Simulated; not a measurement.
## Run report: BaBrF, band-structure calculation (part 2 of 2)

Continued. System: BaBrF (6 atoms in the cell). Method: Hartree-Fock, plane waves, PAW, no spin polarisation; cutoff 420 eV, 4×4×2 k-mesh, fixed occupations. The structure derives from an entry of the Crystallography Open Database. The geometry comes from this level: r2SCAN.

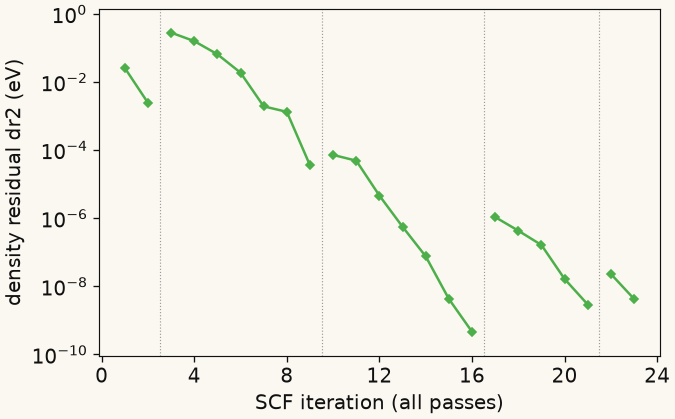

Convergence of the self-consistent field: density residual dr2 against the SCF iteration. The run starts with a semilocal functional; after that each stretch between dotted lines is one SCF of the hybrid functional between two exact rebuilds of the exchange operator by the outer loop. Early passes are stopped at a loose threshold. The 5 passes take 2 to 7 iterations each, 23 in all.

```
hybrid outer 4: dexx = +2.384e-8 eV, tail = 1.31e-8 eV, Δε = 2.74e-4 eV (about 7.02e-5 eV left of the loop's levels), ΔF = 3.73e-5 eV/Å (tail 2.16e-4)
the search or the solves at the SCF's close seem to have found levels that the self-consistency loop had missed (the run counts 1). By its estimate they hold under 1e-12 electrons; where the run keeps them, the occupations were computed again with them
NSCF: frozen V_eff on 6 k-points
hybrid SCF converged: 4 outer / 21 inner (+2 warm-up), last move |dexx| = 2.38e-8 eV, tail = 1.31e-8 eV
Stability not checked: this state was not tested for a lower state beside it, because the functional holds exact exchange (a hybrid, or Hartree-Fock), whose exchange loop this test does not read (fock_operator; see scf.lower_state_search)
Free energy (F): -18866.638692 eV
Frozen-core exchange: fock
Harris-Foulkes:  -18866.638692 eV  (|F-HF|=3.73e-9)
Internal energy: -18866.638692 eV  (E = F + TS)
E sigma→0 (E₀):  -18866.638692 eV
Fermi energy:    0.993213 eV
--- Per-component energies (eV) ---
  E_band       = -488.944593
  E_kinetic    = 1029.959802
  E_local      = -2563.208207  (includes V_loc(G=0)·N_el)
  E_nonlocal   = 383.294643
  E_hartree    = 956.252723
  E_xc         = 0.000000
  E_vxc        = 0.000000  (∫ρ·V_xc dr)
  E_exx        = -556.225055  (= α·E_x^exact, valence–valence)
  E_paw        = -15590.296286  (= ΣΔE_a)
  E_vpaw       = -139.048401  (= ΣTr[D̂ρ^β])
  E_aug_tail   = 0.004076  (compensation charges beyond the density's cutoff)
  E_ewald      = -2522.808714
  E_core_change = -3.611666  (= ΣΔE_core)
  E_smearing   = -0.000000  (= −TS)
  E_closure    = -0.000009  (closes the sum)
  Σ components = -18866.638692   (vs F -18866.638692, Δ=0.00e0)
--- Forces (eV/Å), atoms counted from 1 ---
  atom   1  Ba     0.00000000     0.00000000     0.05694191
  atom   2  Ba     0.00000000     0.00000000    -0.05694191
  atom   3  Br     0.00000000     0.00000000    -0.05597170
  atom   4  Br     0.00000000     0.00000000     0.05597170
  atom   5  F      0.00000000     0.00000000     0.00000000
  atom   6  F     -0.00000000     0.00000000    -0.00000000
  max |Σ_I F_I| component: 7.81e-18 eV/Å
--- Stress (GPa, compression-positive) ---
        4.354935       0.000000       0.000000
        0.000000       4.354935       0.000000
        0.000000       0.000000       4.202881
  P = ⅓ Tr σ = 4.3043 GPa (43.043 kbar)
--- Band table (eV; the first three rows and the last of 12) ---
  k-point 0: bands = ["-30.7318", "-29.9052", "-29.3360", "-28.6727", "-15.9611", "-15.4714", "-11.4736", "-11.4736", "-10.9691", "-10.9691", "-10.9163", "-10.7436", "-5.1290", "-5.1055", "-4.7847", "-4.7847", "-4.4724", "-4.4724", "-0.5357", "0.0202", "0.0202", "0.8186", "0.9932", "0.9932", "13.8422", "14.6715", "15.4766", "15.7818", "16.0931"]
  k-point 1: bands = ["-30.7289", "-29.9107", "-29.3360", "-28.6699", "-16.0042", "-15.4437", "-11.4546", "-11.4546", "-10.9910", "-10.9910", "-10.8493", "-10.7313", "-5.1294", "-5.0948", "-4.7735", "-4.7735", "-4.4888", "-4.4888", "-0.5303", "0.0714", "0.0714", "0.4243", "0.9554", "0.9554", "14.5022", "14.7678", "15.5957", "16.3463", "16.6036"]
  k-point 2: bands = ["-30.5839", "-29.9430", "-29.3345", "-28.8085", "-15.9166", "-15.5891", "-11.3626", "-11.3080", "-11.0000", "-10.9592", "-10.9518", "-10.8985", "-5.0310", "-5.0028", "-4.7581", "-4.7458", "-4.5544", "-4.4109", "-0.3926", "-0.3548", "0.0056", "0.4814", "0.6811", "0.8372", "14.9544", "15.5806", "15.5935", "15.9089", "16.0509"]
  k-point 11: bands = ["-29.9033", "-29.9033", "-29.4700", "-29.4700", "-15.6191", "-15.6191", "-11.4454", "-11.4454", "-11.2815", "-11.2815", "-10.9155", "-10.9155", "-4.9284", "-4.9284", "-4.6503", "-4.6503", "-4.3367", "-4.3367", "-0.8229", "-0.8229", "0.0976", "0.0976", "0.6538", "0.6538", "16.7556", "16.7556", "16.9301", "16.9301", "17.8302"]
```

## File bands.tsv
```
# k_distance	band_0	band_1	band_2	band_3	band_4	band_5	band_6	band_7	band_8	band_9	band_10	band_11	band_12	band_13	band_14	band_15	band_16	band_17	band_18	band_19	band_20	band_21	band_22	band_23	band_24	band_25	band_26	band_27	band_28
# fermi_ev = 0.993213
# lock_threshold_ev = 1e-6
# [0, 0, 0] at k_distance = 0.000000
# [0, 0.5, 0] at k_distance = 0.694545
# [0.5, 0.5, 0] at k_distance = 1.389091
# [0, 0, 0.5] at k_distance = 2.457393
# [0, 0.5, 0.5] at k_distance = 3.151938
# [0.5, 0.5, 0.5] at k_distance = 3.846483
# levels_relative_to = fermi_ev
# free_energy_ev = -18866.638692
# largest_residual_norms_ev = 8.570e-4 8.589e-4 4.532e-4 3.442e-4 1.791e-4 1.788e-4 8.800e-4 9.874e-4 5.957e-4 6.097e-4 4.617e-4 4.625e-4 1.952e-3 1.971e-3 2.578e-3 2.549e-3 1.049e-3 1.050e-3 1.018e-3 1.374e-3 1.383e-3 1.321e-3 8.588e-4 8.895e-4 1.440e-3 1.174e-3 1.836e-3 1.840e-3 1.282e-3
0.000000	-31.725027	-30.898457	-30.329228	-29.665865	-16.954286	-16.464565	-12.466777	-12.466777	-11.962328	-11.962328	-11.909511	-11.736809	-6.122192	-6.098667	-5.777931	-5.777931	-5.465570	-5.465570	-1.528939	-0.973040	-0.973040	-0.174572	0.000000	0.000000	12.849026	13.678240	14.483343	14.788603	15.099919
0.694545	-31.223610	-31.223610	-30.109958	-30.109958	-16.775513	-16.775513	-12.206766	-12.206766	-12.133932	-12.133932	-11.846981	-11.846981	-5.808861	-5.808861	-5.678291	-5.678291	-5.634444	-5.634444	-1.613015	-1.613015	-0.806236	-0.806236	-0.386757	-0.386757	14.139417	14.139417	14.842971	14.842971	15.651359
1.389091	-30.896490	-30.896490	-30.463271	-30.463271	-16.586479	-16.586479	-12.402044	-12.402044	-12.368056	-12.368056	-11.951071	-11.951071	-5.799292	-5.799292	-5.643404	-5.643404	-5.325445	-5.325445	-1.794741	-1.794741	-0.857370	-0.857370	-0.352423	-0.352423	14.814760	14.814760	15.423645	15.423645	17.164862
2.457393	-31.722140	-30.903928	-30.329235	-29.663064	-16.997395	-16.436960	-12.447849	-12.447849	-11.984180	-11.984180	-11.842488	-11.724470	-6.122626	-6.088010	-5.766762	-5.766762	-5.482048	-5.482048	-1.523521	-0.921785	-0.921785	-0.568877	-0.037822	-0.037822	13.509020	13.774607	14.602475	15.353070	15.610426
3.151938	-31.223337	-31.223337	-30.110285	-30.110285	-16.791900	-16.791900	-12.132968	-12.132968	-12.109464	-12.109464	-11.882766	-11.882766	-5.821462	-5.821462	-5.687931	-5.687931	-5.653654	-5.653654	-1.744592	-1.744592	-0.789919	-0.789919	-0.388899	-0.388899	14.351515	14.351515	15.855737	15.855737	15.959955
3.846483	-30.896469	-30.896469	-30.463262	-30.463262	-16.612268	-16.612268	-12.438591	-12.438591	-12.274671	-12.274671	-11.908679	-11.908679	-5.921568	-5.921568	-5.643474	-5.643474	-5.329889	-5.329889	-1.816066	-1.816066	-0.895589	-0.895589	-0.339376	-0.339376	15.762410	15.762410	15.936896	15.936896	16.836987
```

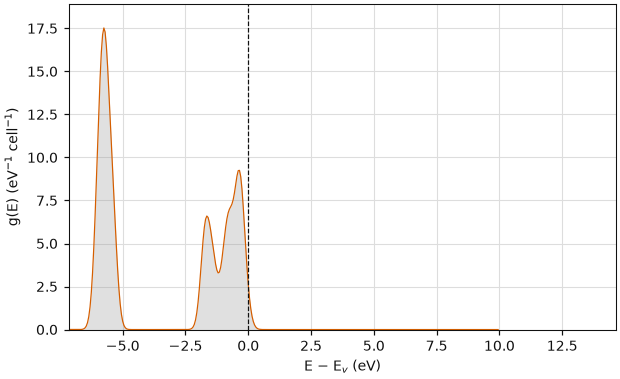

Density of states (the curve is built from the levels of the k mesh with Gaussians 0.4 eV wide, which also blur the band edges), with energies from the valence-band top. There is a gap of 12.85 eV on the k-point mesh. Small ripples come from the finite k-point mesh.

The run was set up as follows.

## The input
```yaml
crystal:
  lattice:
    - [4.5232366709, 0.0, 0.0]
    - [0.0, 4.5232366709, 0.0]
    - [0.0, 0.0, 7.4782213115]
  atoms:
    - { symbol: Ba, position: [0.5, 0.0, 0.1902706138] }
    - { symbol: Ba, position: [0.0, 0.5, 0.8097293862] }
    - { symbol: Br, position: [0.5, 0.0, 0.6507362941] }
    - { symbol: Br, position: [0.0, 0.5, 0.3492637059] }
    - { symbol: F, position: [0.0, 0.0, 0.0] }
    - { symbol: F, position: [0.5, 0.5, 0.0] }
kpoints:
  mp_grid: { grid: [4, 4, 2] }
  band_path:
    path:
      - [0.0, 0.0, 0.0]
      - [0.0, 0.5, 0.0]
      - [0.5, 0.5, 0.0]
      - [0.0, 0.0, 0.5]
      - [0.0, 0.5, 0.5]
      - [0.5, 0.5, 0.5]
    npoints: 1
hamiltonian:
  xc: hf
scf:
  occupations: { method: fixed }
  n_extra_bands: 5
output:
  forces: true
  stress: true
  eigenvalues: true
```

## Results in brief

```csv
quantity,value
outcome,converged
space group (tolerance 0.01 Å),P4/nmm (129)
electrons treated,48
free energy,−18866.6387 eV
Fermi energy,0.993 eV
gap on the k-point mesh,12.85 eV
pressure,4.30 GPa
largest force (length of the vector),0.057 eV/Å
hardware,"1 × NVIDIA H100 80GB HBM3, 2 threads of AMD EPYC (Zen 3), 1656 GiB of memory available, shared host"
wall time,42 s (CPU time 52 s)
peak memory,2.4 GiB
```

## Remarks

Warnings of the run: the exchange loop's threshold is looser than advised for the stress; the SCF threshold is looser than advised for the printed stress.
